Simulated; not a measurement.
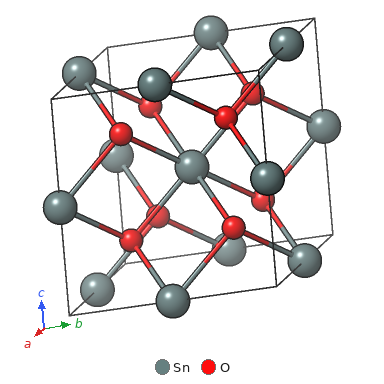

System: SnO₂, space group R-3m (No. 166). The picture shows the cell.

Starting cell:
```xyz
12
Lattice="-3.2078 -1.8520 4.0814 3.2078 -1.8520 4.0814 0.0000 3.7041 4.0814" Properties=species:S:1:pos:R:3 pbc="T T T"
Sn    0.0000    0.0000    6.1221
Sn    0.0000   -1.8520   10.2035
Sn   -1.6039   -2.7781    6.1221
Sn    1.6039   -2.7781    6.1221
O     0.0000    0.0000    3.0021
O     0.0000   -1.8520    7.0835
O    -1.6039    0.9260    7.0835
O     1.6039    0.9260    7.0835
O     0.0000    0.0000    9.2420
O     0.0000    1.8520    5.1606
O     1.6039   -0.9260    5.1606
O    -1.6039   -0.9260    5.1606
```

Computed with an electronic-structure code: one atom of a crystal moved along a line, all else fixed, by plane-wave density functional theory with PAW datasets, free energies less that of the undisturbed cell; scalar-relativistic. Level: LDA, no spin polarisation.

- wave cutoff: 420 eV
- k mesh: 6×6×6
- occupations: Gaussian
- smearing width: 0.05 eV
- k shift: (0, 0, 0) (mesh steps)
- start: relaxed
- moved atom: 1
- direction: (0, 0, 1) (Cartesian unit vector)

The points at displacement −0.24, −0.12, 0.06, 0.18 and 0.3 follow from computed ones by symmetry.

Predict the energy change and force along the direction (sum over moved atoms) against displacement. The displacement takes the values −0.30, −0.24, −0.18, −0.12, −0.06, 0.00, 0.06, 0.12, 0.15, 0.18, 0.21, 0.24, 0.27, 0.30 Å.

The energy rises on both sides of the starting structure, which is therefore a minimum along this path. The energy change is 0.4617 eV/cell at displacement −0.30 Å and 0.4617 eV/cell at 0.30 Å; the lowest computed point is at displacement 0.00 Å (0.0000 eV/cell). The force along the direction (sum over moved atoms) falls from 2.90 eV/Å at displacement −0.30 Å to −2.90 eV/Å at 0.30 Å, and changes sign near 0.00 Å. The harmonic force constant k (E = k x²/2 near the start) is 10.9 eV/Å².

| displacement (Å) | energy change (eV/cell) | force along the direction (sum over moved atoms) (eV/Å) |
| --- | --- | --- |
| −0.30 | 0.4617 | 2.90 |
| −0.24 | 0.3018 | 2.42 |
| −0.18 | 0.1726 | 1.88 |
| −0.12 | 0.0776 | 1.28 |
| −0.06 | 0.0195 | 0.65 |
| 0.00 | 0.0000 | 0.00 |
| 0.06 | 0.0195 | −0.65 |
| 0.12 | 0.0776 | −1.28 |
| 0.15 | 0.1206 | −1.58 |
| 0.18 | 0.1726 | −1.88 |
| 0.21 | 0.2331 | −2.16 |
| 0.24 | 0.3018 | −2.42 |
| 0.27 | 0.3782 | −2.67 |
| 0.30 | 0.4617 | −2.90 |

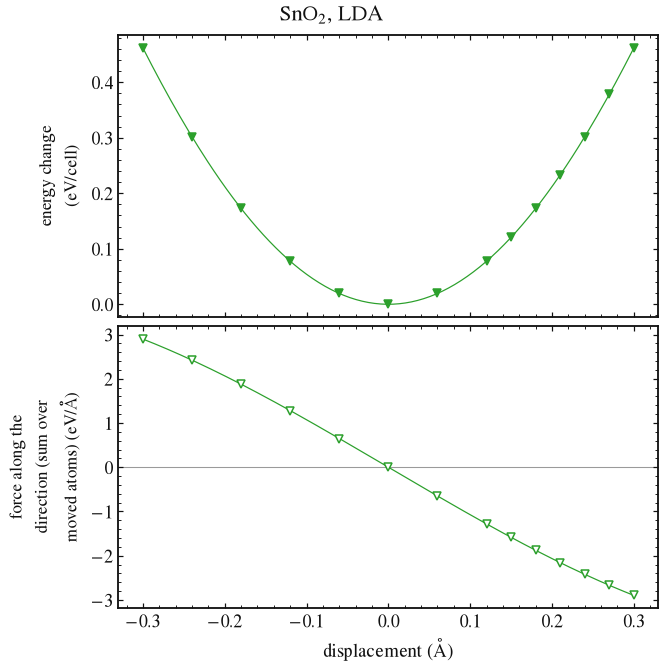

Timing: 9 of the runs behind this (LDA single point; inputs of 12 atoms) took 24 to 43 s of wall time each (median 34 s), on one thread of Arm Neoverse V2. Launch command: `dft run input.yaml --threads 1 --pin off --max-ram 2560MiB --backend cpu --events-out ev --progress --plain --runs-dir out`. The hosts were shared, so the times are rough. The program was a development build.
